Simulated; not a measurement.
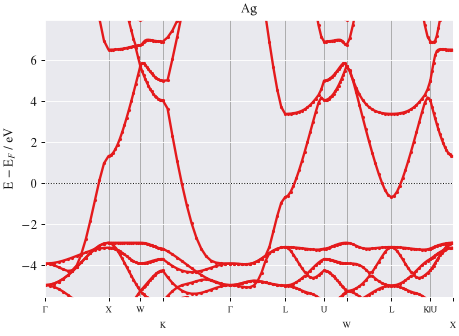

Band structure of fcc Ag, space group Fm-3m, 1 atom in the primitive cell (cubic a = 4.085 Å). Method: PBEsol, built-in PAW, no spin polarisation, no spin-orbit coupling, 11×11×11 k mesh, 420 eV cutoff, Fermi-Dirac smearing of 0.05 eV. Energies are counted from the Fermi level.

A metal: 1 band crosses the Fermi level along this path. Bands cross the Fermi level on Γ–X, K–Γ, L–U, W–L and L–K, and not on X–W, W–K, Γ–L, U–W and U–X. At W the nearest levels lie 2.90 eV below and 5.71 eV above the Fermi level.

The PAW data sets were made with another functional.

Cost: the PBEsol band structure behind this took 1 s of wall time on 2 threads of Arm Neoverse V2, with a peak memory of 0.26 GiB. The host was shared, and the program was a development build.
